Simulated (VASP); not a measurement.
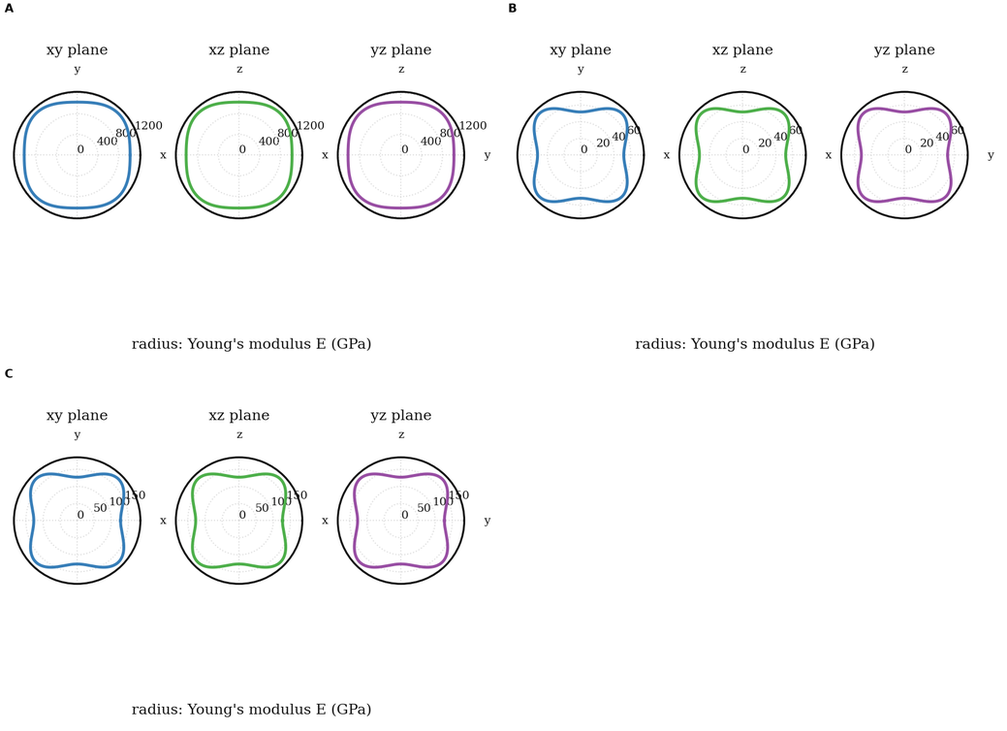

Each panel shows the Young's modulus as a function of direction in the xy, xz and yz planes for one of these solids: C, Fd-3m (No. 227), 5.7 Å³/atom; GaSb, F-43m (No. 216), 30.1 Å³/atom; Si, Fd-3m (No. 227), 19.0 Å³/atom.

Method: plane-wave DFT, no spin polarisation; elastic constants in Voigt order on the axes of the given cell (VASP 6.6.1). Level: PBE.

Match the panels to the solids.

Answer. A is C (E along x, y, z: 1020, 1020, 1020 GPa); B is GaSb (E along x, y, z: 51.7, 51.7, 51.7 GPa); C is Si (E along x, y, z: 127, 127, 127 GPa).

On the elastic constants: by a convention, VASP's IBRION = 6 tables leave the cell's pressure out of the nine constants of the upper-left block (C11, C12, …, C33), while the moduli follow from the slopes of stress against strain, which include it. So each cell's pressure (negative under tension) was added to those nine before the moduli were worked out and drawn: C, 0.00 GPa; GaSb, 0.00 GPa; Si, 7.7 GPa.

Time and hardware: 3 timed runs behind this (PBE elastic-constant; inputs of 2 atoms) took 95 s to 13 min of wall time each, on one MPI rank of various AMD EPYC and Intel Xeon processors. Launch command: `mpirun -np 1 vasp_std > vasp.out`. The hosts were shared with other jobs, which can slow a run.
